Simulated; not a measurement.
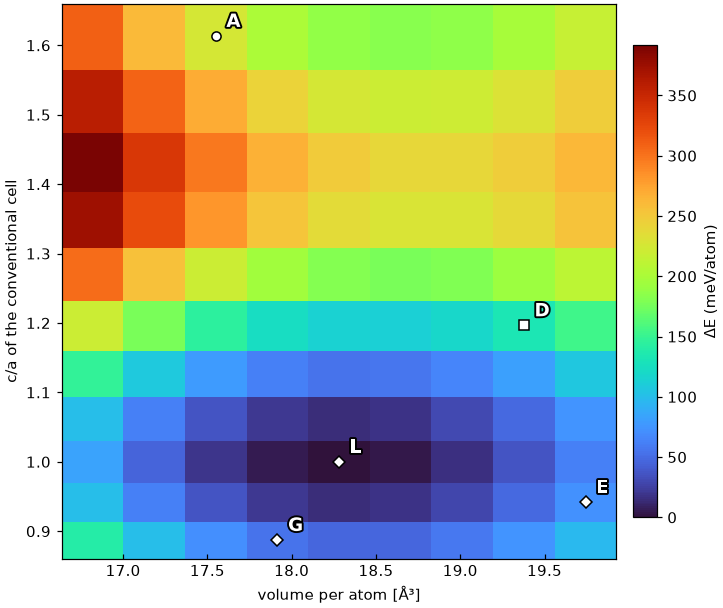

Ta (Im-3m, No. 229; 1 atom in the cell). 
- The energy is mapped over volume and the cell's shape.
- First axis: volume per atom. Second axis: c/a of the conventional cell.
- Nothing is relaxed (symmetry fixes all fractional coordinates).
- The grid has 9 × 11 points.
- Points are written as (first, second).
- Energies are in meV/atom, from the lowest grid point.
- The calculation used an electronic-structure code, DFT PBE, scalar-relativistic, plane waves, PAW. Settings: cutoff 420 eV, k-mesh 20×20×20, gaussian smearing 0.15 eV, no spin polarisation.

The picture shows one coloured cell a grid point, lettered points.

### Is G the lowest point of the computed grid?

No. G lies 54 meV/atom above the lowest grid point, which is at (18.280 Å³, 1.000) [bcc].

### Which space group has the cell at each letter?

A: I4/mmm; D: I4/mmm; E: I4/mmm; G: I4/mmm; L: Im-3m.

### What kind of point is each of D, L: minimum, saddle, maximum or slope?

D: on a slope; L: minimum. (In these two coordinates alone; a stationary point may lie a little off the grid point.)

PAW datasets: the set soft_1.

The run behind this took 5.2 min of wall time on one thread of AMD EPYC 9R45 (Zen 5). Launch command: `dft run input.yaml --threads 1 --pin off --max-ram 2048MiB --backend cpu --events-out ev --progress --plain --runs-dir out`. The host was shared, so the time is rough. The program was a development build.
